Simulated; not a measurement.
## Two runs on TiO$_{2}$

System: TiO$_{2}$ (9 atoms in the cell).
Method of run A: Kohn-Sham DFT of a periodic cell, BLYP, built-in PAW, no spin polarisation.

The structure derives from a Materials Project entry. Text and figures count atoms from 1; the logs count them from 0 in places.

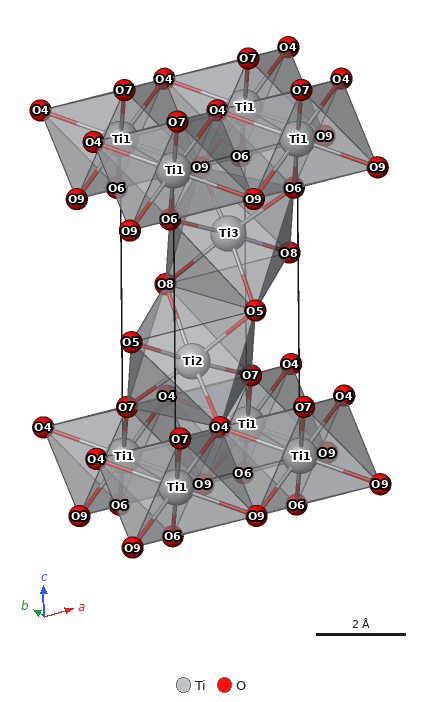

The structure as given in the input (polyhedral view of the cell of the calculation, seen slightly off an axis; polyhedra are completed across the faces of the cell; atoms are numbered from 1 in the order of the input). An atom can appear more than once, as a periodic image.

### Input, run A
```yaml
crystal:
  lattice:
    - [2.9682645463, 0.0, 0.0]
    - [0.0002080834, 4.7076067549, 0.0]
    - [1.4835696211, 0.242353462, 7.0834647979]
  atoms:
    - { symbol: Ti, position: [0.00337187, 0.00038881, 0.00070319] }
    - { symbol: Ti, position: [0.34464021, 0.48025965, 0.31695987] }
    - { symbol: Ti, position: [0.66170814, 0.52047436, 0.68449636] }
    - { symbol: O, position: [0.44003816, 0.18543769, 0.1285388] }
    - { symbol: O, position: [0.77792634, 0.29772875, 0.45187807] }
    - { symbol: O, position: [0.10123624, 0.30895342, 0.80624322] }
    - { symbol: O, position: [0.90649721, 0.69183699, 0.19517157] }
    - { symbol: O, position: [0.22940715, 0.70300728, 0.54951473] }
    - { symbol: O, position: [0.56802567, 0.81530006, 0.87282718] }
hamiltonian:
  xc: blyp
  pseudopotentials: { kind: paw }
kpoints:
  mp_grid: { grid: [9, 6, 4] }
scf:
  occupations: { method: fermi_dirac, width: 0.05 }
output:
  forces: true
  stress: true
  eigenvalues: true
  write_density: true
  write_potential: true
  elf: true
  volumetric_format: npy
relax:
  f_tol: 0.01
  max_steps: 40
  cell: { stress_tol: 0.05 }
```

Command:
```bash
dft run input.yaml --threads 4 --pin off --max-ram 11264MiB --backend cpu --events-out ev --progress --plain --runs-dir out
```

Hardware: 4 threads of Arm Neoverse V2, 24 GiB of memory available, shared host.

### Output, shortened to warnings, some set-up lines, iterations and results (run A)
```
Basis set: ecut = 420 eV, 1911 PW (Γ), exchange–correlation on 40×64×100 points (8 copies of the dense FFT grid, shifted against one another)
Symmetry: 1 space group operations
k-points: 110 of 216 (time reversal used)
Initial density: superposition of atomic densities (neutral atoms: chi_scale 0, normalization atom), corrected by the library's trained network
[...]
SCF iter   1: F=—  HF=-10947.088428 eV  |F-HF|=—  |Δ(HF+E_count)|=         —  Δρ=2.01e-2  dr2=2.74e-1  ethr=1.77e-3  ⟨swp⟩=5.2  Hψ=19395  notcnv=0
SCF iter   2: F=—  HF=-10947.036752 eV  |F-HF|=—  |Δ(HF+E_count)|=   5.17e-2  Δρ=8.80e-3  dr2=8.05e-2  ethr=3.81e-4  ⟨swp⟩=2.0  Hψ=9023  notcnv=0  defer=206
SCF iter   3: F=—  HF=-10947.023413 eV  |F-HF|=—  |Δ(HF+E_count)|=   1.33e-2  Δρ=2.88e-3  dr2=5.36e-3  ethr=1.12e-4  ⟨swp⟩=2.0  Hψ=7505  notcnv=0  defer=206
SCF iter   4: F=—  HF=-10947.022349 eV  |F-HF|=—  |Δ(HF+E_count)|=   1.06e-3  Δρ=7.55e-4  dr2=5.55e-4  ethr=7.45e-6  ⟨swp⟩=2.0  Hψ=7378  notcnv=0  defer=206
SCF iter   5: F=—  HF=-10947.022432 eV  |F-HF|=—  |Δ(HF+E_count)|=   8.39e-5  Δρ=5.64e-4  dr2=3.25e-4  ethr=7.71e-7  ⟨swp⟩=2.2  Hψ=7215  notcnv=0  defer=206
[... 187 lines ...]
SCF iter   5: F=—  HF=-10947.148216 eV  |F-HF|=—  |Δ(HF+E_count)|=   4.16e-8  Δρ=7.60e-7  dr2=7.28e-10  ethr=3.40e-12  ⟨swp⟩=2.1  Hψ=8074  notcnv=0
SCF iter   6: F=—  HF=-10947.148216 eV  |F-HF|=—  |Δ(HF+E_count)|=   1.53e-9  Δρ=4.40e-7  dr2=2.32e-10  ethr=1.01e-12  ⟨swp⟩=2.0  Hψ=6893  notcnv=0
SCF iter   7: F=-10947.148216 eV  HF=-10947.148216 eV  |F-HF|=1.27e-11  |Δ(HF+E_count)|=   1.30e-9  Δρ=2.18e-7  dr2=7.10e-11  ethr=1.00e-12  ⟨swp⟩=6.1  Hψ=21974  notcnv=0
SCF 20 converged in 7 iterations: F = -10947.148216 eV  dr2 = 7.10e-11
relax step  20: F+E_penalty+E_count = -10947.14821620 eV  Δ(F+E_penalty+E_count) = -2.741e-3 eV  max|allowed force component| = 7.534e-3 eV/Å  Δτ_max = 0.0000 Å  P = +0.011 …
basis re-selected at this cell: Δ(F+E_penalty+E_count) = -2.741e-3 eV, ΔP = +0.019 GPa vs the last step (what re-selecting the basis moved, of the pressure what is left beyond the Pulay correction that the steps carried, after the strain that the cell walked since its last selection, with what the …
SCF converged after 7 iterations
Free energy (F): -10947.148216 eV
Harris-Foulkes:  -10947.148216 eV  (|F-HF|=1.27e-11)
Internal energy: -10947.148216 eV  (E = F + TS)
E sigma→0 (E₀):  -10947.148216 eV
Fermi energy:    8.565550 eV
--- Per-component energies (eV) ---
  E_band       = -679.771312
  E_kinetic    = 1863.573596
  E_local      = -5413.087135  (includes V_loc(G=0)·N_el)
  E_nonlocal   = 299.570423
  E_hartree    = 2102.160035
  E_xc         = -728.236033
  E_vxc        = -920.018506  (∫ρ·V_xc dr)
  E_paw        = -4123.996493  (= ΣΔE_a)
  E_vpaw       = -714.145351  (= ΣTr[D̂ρ^β])
  E_aug_tail   = 0.015493  (compensation charges beyond the density's cutoff)
  E_ewald      = -4947.215430
  E_core_change = 0.067329  (= ΣΔE_core)
  E_smearing   = -0.000000  (= −TS)
  E_closure    = 0.000000  (closes the sum)
  Σ components = -10947.148216   (vs F -10947.148216, Δ=0.00e0)
--- Forces (eV/Å), atoms counted from 1 ---
  atom   1  Ti     0.00013927    -0.00066459     0.00101616
  atom   2  Ti    -0.00046805    -0.00141708     0.00620703
  atom   3  Ti     0.00007406     0.00063629    -0.00753443
  atom   4  O      0.00015851    -0.00015637    -0.00143143
  atom   5  O     -0.00015105     0.00213788     0.00001587
  atom   6  O      0.00011737    -0.00056893     0.00236875
  atom   7  O      0.00011798     0.00177940    -0.00317596
  atom   8  O      0.00014996    -0.00146501     0.00162735
  atom   9  O     -0.00013766    -0.00028570     0.00090369
  max |Σ_I F_I| component: 4.10e-6 eV/Å
--- Stress (GPa, compression-positive) ---
        0.002568       0.002470      -0.000537
        0.002470       0.042498      -0.011351
       -0.000537      -0.011351      -0.012288
  P = ⅓ Tr σ = 0.0109 GPa (0.109 kbar)
--- Relaxed structure (18 steps of the walk, 17 accepted, 2 SCFs on fresh bases) ---
  F+E_penalty+E_count = -10947.14821620 eV   max|allowed force component| = 7.534e-3 eV/Å   (the final SCF, on the basis selected at the relaxed cell)
  cell:  # Å, volume = 104.3062 Å³
[...]
```

For run B the input was changed thus:
```diff
-  xc: blyp
+  xc: pbesol
```

How does run B compare with run A?

The total energies belong to different methods, so their difference says nothing on which is more stable or more accurate. The gap on the mesh goes from 2.33 to 2.29 eV. The volume per atom goes from 11.59 to 10.88 Å³. The functional changes from BLYP to PBEsol. The SCF takes 60 iterations over all geometry steps against 157. On the same kind of shared host run B took about 0.42 times as long.

### Output, shortened to warnings, some set-up lines, iterations and results (run B)
```
Basis set: ecut = 420 eV, 1911 PW (Γ), exchange–correlation on 40×64×100 points (8 copies of the dense FFT grid, shifted against one another)
Symmetry: 1 space group operations
k-points: 110 of 216 (time reversal used)
Initial density: superposition of atomic densities (neutral atoms: chi_scale 0, normalization atom), corrected by the library's trained network
[...]
SCF iter   1: F=—  HF=-10799.217831 eV  |F-HF|=—  |Δ(HF+E_count)|=         —  Δρ=1.85e-2  dr2=2.93e-1  ethr=1.77e-3  ⟨swp⟩=5.2  Hψ=19517  notcnv=0
SCF iter   2: F=—  HF=-10799.171400 eV  |F-HF|=—  |Δ(HF+E_count)|=   4.64e-2  Δρ=9.08e-3  dr2=7.42e-2  ethr=4.07e-4  ⟨swp⟩=2.0  Hψ=8676  notcnv=0  defer=200
SCF iter   3: F=—  HF=-10799.158477 eV  |F-HF|=—  |Δ(HF+E_count)|=   1.29e-2  Δρ=2.63e-3  dr2=5.25e-3  ethr=1.03e-4  ⟨swp⟩=2.0  Hψ=7516  notcnv=0  defer=200
SCF iter   4: F=—  HF=-10799.157555 eV  |F-HF|=—  |Δ(HF+E_count)|=   9.22e-4  Δρ=6.22e-4  dr2=3.13e-4  ethr=7.30e-6  ⟨swp⟩=2.0  Hψ=9185  notcnv=0  defer=200
SCF iter   5: F=—  HF=-10799.157644 eV  |F-HF|=—  |Δ(HF+E_count)|=   8.87e-5  Δρ=3.96e-4  dr2=1.81e-4  ethr=4.34e-7  ⟨swp⟩=2.0  Hψ=7054  notcnv=0  defer=200
[... 68 lines ...]
SCF iter   4: F=—  HF=-10799.172888 eV  |F-HF|=—  |Δ(HF+E_count)|=   1.33e-9  Δρ=9.55e-7  dr2=8.74e-10  ethr=4.96e-12  ⟨swp⟩=2.0  Hψ=7352  notcnv=0
SCF iter   5: F=—  HF=-10799.172888 eV  |F-HF|=—  |Δ(HF+E_count)|=  1.00e-10  Δρ=4.93e-7  dr2=1.44e-10  ethr=1.21e-12  ⟨swp⟩=2.0  Hψ=6895  notcnv=0
SCF iter   6: F=-10799.172888 eV  HF=-10799.172888 eV  |F-HF|=4.73e-11  |Δ(HF+E_count)|=  9.09e-11  Δρ=2.44e-7  dr2=6.28e-11  ethr=1.00e-12  ⟨swp⟩=6.3  Hψ=22194  notcnv=0
SCF 9 converged in 6 iterations: F = -10799.172888 eV  dr2 = 6.28e-11
relax step   9: F+E_penalty+E_count = -10799.17288829 eV  Δ(F+E_penalty+E_count) = +1.628e-4 eV  max|allowed force component| = 1.732e-3 eV/Å  Δτ_max = 0.0000 Å  P = +0.002 …
basis re-selected at this cell: Δ(F+E_penalty+E_count) = +1.628e-4 eV, ΔP = -0.001 GPa vs the last step (what re-selecting the basis moved, of the pressure what is left beyond the Pulay correction that the steps carried, after the strain that the cell walked since its last selection, with what the …
SCF converged after 6 iterations
Free energy (F): -10799.172888 eV
Harris-Foulkes:  -10799.172888 eV  (|F-HF|=4.73e-11)
Internal energy: -10799.172888 eV  (E = F + TS)
E sigma→0 (E₀):  -10799.172888 eV
Fermi energy:    9.090393 eV
--- Per-component energies (eV) ---
  E_band       = -646.022978
  E_kinetic    = 1866.825270
  E_local      = -5202.238023  (includes V_loc(G=0)·N_el)
  E_nonlocal   = 300.531475
  E_hartree    = 2015.638135
  E_xc         = -730.694877
  E_vxc        = -930.090926  (∫ρ·V_xc dr)
  E_paw        = -3973.124040  (= ΣΔE_a)
  E_vpaw       = -712.342192  (= ΣTr[D̂ρ^β])
  E_aug_tail   = 0.015268  (compensation charges beyond the density's cutoff)
  E_ewald      = -5076.755977
  E_core_change = 0.629880  (= ΣΔE_core)
  E_smearing   = -0.000000  (= −TS)
  E_closure    = 0.000000  (closes the sum)
  Σ components = -10799.172888   (vs F -10799.172888, Δ=0.00e0)
--- Forces (eV/Å), atoms counted from 1 ---
  atom   1  Ti     0.00029457    -0.00001693    -0.00000822
  atom   2  Ti     0.00006006     0.00010782    -0.00108141
  atom   3  Ti     0.00011587    -0.00011858     0.00101182
  atom   4  O     -0.00011223     0.00078162     0.00141287
  atom   5  O     -0.00002827     0.00098409    -0.00104127
  atom   6  O     -0.00005497    -0.00172951    -0.00018056
  atom   7  O     -0.00007225     0.00173205     0.00018993
  atom   8  O     -0.00008222    -0.00097616     0.00107926
  atom   9  O     -0.00012054    -0.00076433    -0.00138224
  max |Σ_I F_I| component: 1.77e-7 eV/Å
--- Stress (GPa, compression-positive) ---
       -0.000223      -0.000251       0.000106
       -0.000251       0.005071       0.000763
        0.000106       0.000763       0.000146
  P = ⅓ Tr σ = 0.0017 GPa (0.017 kbar)
--- Relaxed structure (7 steps of the walk, 7 accepted, 2 SCFs on fresh bases) ---
  F+E_penalty+E_count = -10799.17288829 eV   max|allowed force component| = 1.732e-3 eV/Å   (the final SCF, on the basis selected at the relaxed cell)
  cell:  # Å, volume = 97.9419 Å³
[...]
```

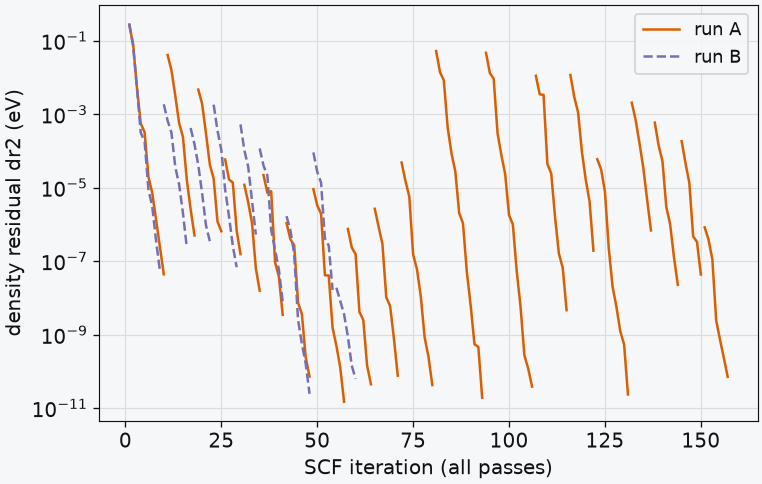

Convergence of the two runs: density residual dr2 against the SCF iteration. A break in a curve parts two SCF passes. Run A takes 157 iterations in all, and run B takes 60.

### The two runs side by side

| quantity | run A | run B |
| --- | --- | --- |
| outcome | converged | converged |
| free energy per atom (eV) | −1216.3498 | −1199.9081 |
| gap on the mesh (eV) | 2.33 | 2.29 |
| pressure (GPa) | 0.01 | 0.00 |
| volume per atom (Å³) | 11.59 | 10.88 |
| largest force (eV/Å) | 0.008 | 0.002 |
| SCF iterations | 157 | 60 |
| irreducible k-points | 110 | 110 |
| wall time (shared host) | 5.8 min | 2.4 min |

For run A: Points of doubt noted for this run: forces on files of another functional.
